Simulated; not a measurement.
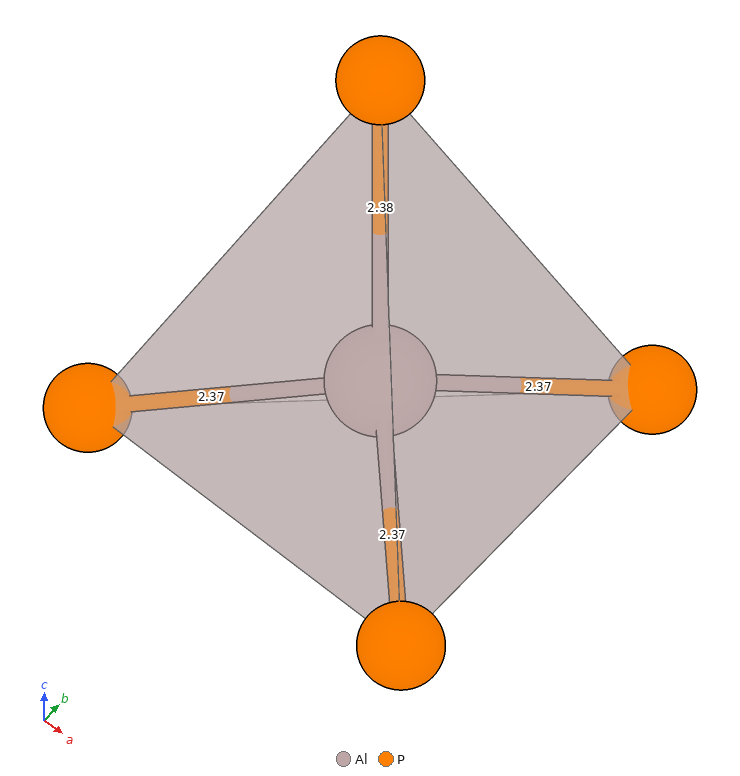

Coordination of Al in AlP (P6_3mc); bond lengths in Å. Shape measures S are computed against regular polyhedra or, for capped shapes, the nearer of the equal-edge and equal-bond forms. Origin: the end point of a relaxation with DFT PBEsol, scalar-relativistic, plane waves, PAW.

### Name the coordination polyhedron and say how regular it is.

AlP4: an essentially ideal tetrahedron (coordination number 4, S = 0.00; next best see-saw, S = 9.7).

### Does the central atom sit at the centroid of its ligands?

Yes, to within 0.01 Å; the site symmetry is 3m.

A run of the PBEsol cell relaxation behind this needed 9.2 s (wall time) on 4 threads of Intel Xeon Platinum 8259CL (Skylake/Cascade Lake). Shared host; development build.
